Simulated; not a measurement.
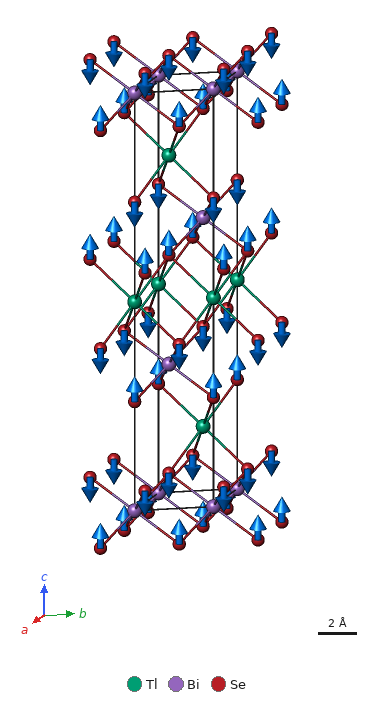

A symmetric starting cell of TlBiSe$_{2}$. The blue arrows show how the atoms are displaced (without the part that the change of the cell carries along), magnified 10 times. Besides, the cell is strained by −1.3 % along c and −4.3 % across it (volume −9.6 %). The picture is a ball-and-stick view of the conventional cell (3 times the calculation's cell), seen slightly off an axis. Lengths and directions refer to the drawn axes.

These are results of an electronic-structure code, DFT r2SCAN, scalar-relativistic, plane waves, PAW, not measurements. Settings: plane-wave cutoff 500 eV; k-point mesh 12 × 12 × 12; occupations gaussian; smearing width 0.05 eV; no spin polarisation.

**How are the atoms displaced, and what does the calculation give?**

The Se atoms are displaced by 0.14 Å relative to the cell. No relaxation follows. The starting cell wasn't computed here and needn't be at equilibrium, so the pressure needn't be due to the change alone. The pressure is 9.1 GPa (not all of it need come from the change, since the unchanged cell can be under pressure at this level too). The principal stresses (compression positive) are 8.6 GPa along c and 9.4 GPa across it. The largest forces, 1.7 eV/Å, act on 2 Se atoms of the calculation's cell. The forces point straight back along the displacements (cosine −1.00). Some distances before and after: Bi–Se 2.968 → 2.791 Å. The space group stays R-3m (No. 166).

Timing: the r2SCAN single point behind this (4 atoms in its input) needed 3.5 min (wall time) on one thread (processor not recorded). The command was `dft run input.yaml --threads 1 --pin off --max-ram 1331MiB --backend cpu --events-out ev --progress --plain --runs-dir out`. The program was a development build.
